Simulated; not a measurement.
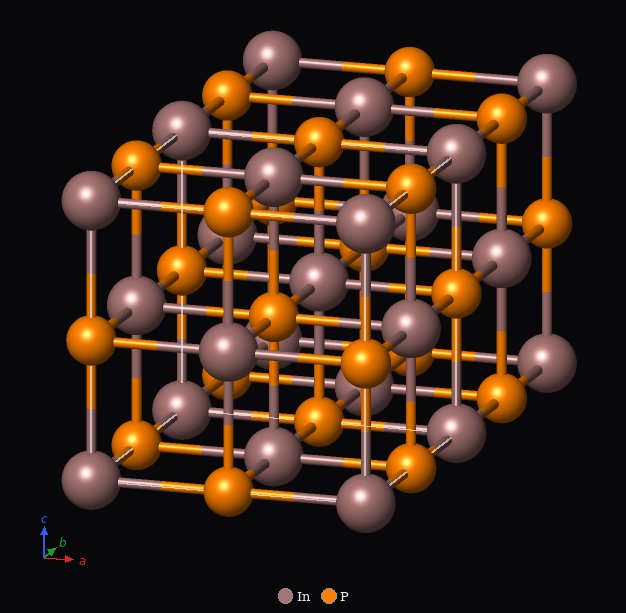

The image is a ball-and-stick drawing of a crystal, viewed slightly off an axis. The structure is repeated 1×2×1 times; solid lines mark one conventional unit cell. Cell: a = 5.710 Å, b = 5.710 Å, c = 5.710 Å, α = 90.00°, β = 90.00°, γ = 90.00°.

Give a description of the structure.

The stoichiometry is InP. Its lattice is face-centred cubic, its space group Fm-3m (No. 225). The prototype is rock salt (NaCl type). In the cell are 4 In, 4 P, which makes 4 formula units. Each In atom has six P in an octahedral arrangement at about 2.9 Å around it. The neighbours of P are six In in an octahedral arrangement at about 2.9 Å. The bonds build a three-dimensional framework.

Provenance: a structure as deposited in the Crystallography Open Database. Earlier steps of the study may have refined or changed the cell and positions. An electronic-structure calculation with the program was run on it.

At this level of theory the cell isn't at rest (stretched, at -8 GPa), so its distances can differ from those at equilibrium, the more so the softer the solid.

Time and hardware: the r2SCAN single point with spin-orbit coupling behind this (2 atoms in its input) took 35 s of wall time on 4 threads of AMD EPYC (Zen 3), with a peak memory of 0.69 GiB. The host was shared, and the program was a development build.
